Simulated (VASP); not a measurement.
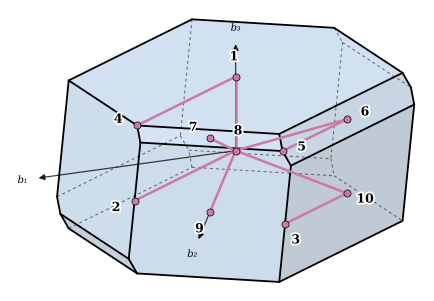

For CrBr2, a cell listed in the Materials Project, as set up for an electronic-structure calculation: the first Brillouin zone of a base-centred monoclinic lattice (mC; extended symbol mC1) is drawn with its special points numbered. Geometry calculated from the standardised cell; symmetry tolerance 0.002 Å.

a = 7.489 Å, b = 3.662 Å, c = 6.507 Å, α = 90.00°, β = 96.41°, γ = 90.00°.

Labels and path follow the convention of Hinuma et al. (2017), as computed by seekpath; the arrows show the directions of the reciprocal primitive vectors b₁, b₂, b₃, in which coordinates are given.

> Give the label and coordinates of each numbered point.

| no. | label | coordinates |
| --- | --- | --- |
| 1 | A | (0, 0, 1/2) |
| 2 | C | (0.311, 0.311, 0) |
| 3 | C₂ | (−0.311, 0.689, 0) |
| 4 | D₂ | (0.303, 0.303, 1/2) |
| 5 | D | (−0.303, 0.697, 1/2) |
| 6 | M₂ | (−1/2, 1/2, 1/2) |
| 7 | L₂ | (0, 1/2, 1/2) |
| 8 | Γ | (0, 0, 0) |
| 9 | V₂ | (0, 1/2, 0) |
| 10 | Y₂ | (−1/2, 1/2, 0) |

Timing: the PBE single point behind this (3 atoms in its input) took 4.7 min of wall time on one MPI rank of Intel Xeon Platinum 8488C (Sapphire Rapids). Command: `mpirun -np 1 vasp_std > vasp.out`. The host was shared with other jobs.
